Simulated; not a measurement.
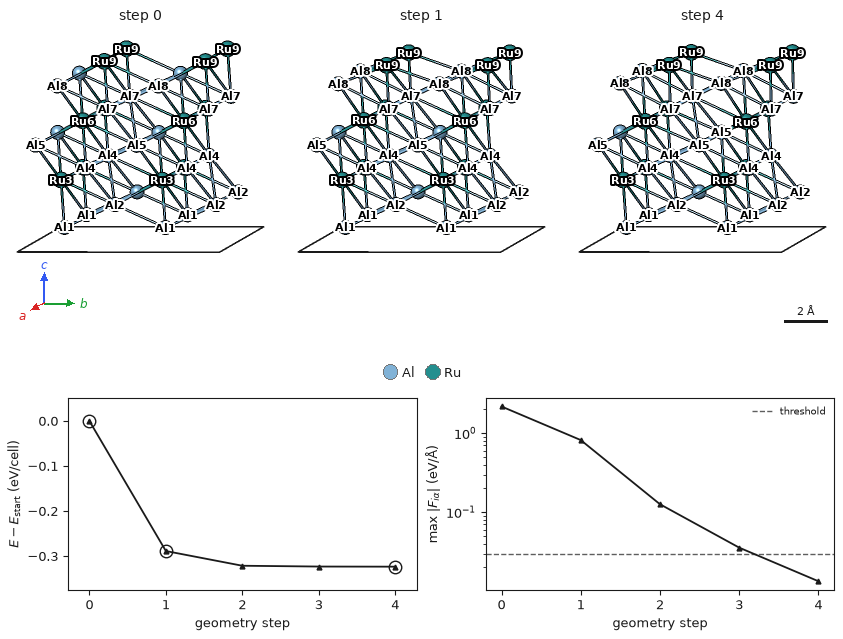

Frames of a constrained relaxation of a slab of composition Al2Ru (cut from the I4/mmm phase), marked on the history of the run. Style: ball-and-stick. Shown: the 2 × 2 repeat of the cell, outlined in the plane, without the vacuum, slightly off an axis.

Case: clean slab, lower half held. The slab is the (1 0 1) face of Al2Ru. 4 atoms are held fixed.

Computed with an electronic-structure code, DFT r2SCAN, scalar-relativistic, plane waves, PAW. (plane-wave cutoff 500 eV; k-point mesh 10 × 7 × 1; occupations gaussian; smearing width 0.1 eV; no spin polarisation; dipole correction; atoms relaxed in a fixed cell; force threshold 0.03 eV/Å; at most 70 steps)

Describe the path.

Answer. The atom that moves furthest is Ru9 (0.22 Å at 40° to the normal (−c side)). Largest moves by element: Ru 0.22 Å, Al 0.14 Å. The cell stays as it was. Near-neighbour distances that change, for instance: Al8–Ru9 2.879 → 2.693 Å, Al7–Ru9 2.584 → 2.428 Å, Ru6–Al8 2.584 → 2.706 Å, Al7–Al8 2.689 → 2.747 Å. Among the angles between lasting bonds that change: Al8–Ru9–Al8 121.3° → 130.2°, Al7–Ru9–Al8 105.7° → 112.3°, Al7–Ru9–Al8 58.7° → 64.6°. The energy falls by 0.323 eV per cell of the calculation in 4 geometry steps. The largest force component left free by the constraints goes from 2.2 to 0.013 eV/Å. From step 0 to 1: Ru9 moves most (0.19 Å), energy −0.289 eV per cell of the calculation. From step 1 to 4: Ru9 moves most (0.08 Å), energy −34.7 meV per cell of the calculation.

Run time: a run of the r2SCAN relaxation behind this (9 atoms in its input) took 12 min of wall time on 2 threads of Intel Xeon at 2.5 GHz (Skylake/Cascade Lake), with a peak memory of 1.5 GiB. Command: `dft run input.yaml --threads 2 --pin off --max-ram 5120MiB --backend cpu --events-out ev --progress --plain --runs-dir out`. The host was shared, so the time is rough. The program was a development build.
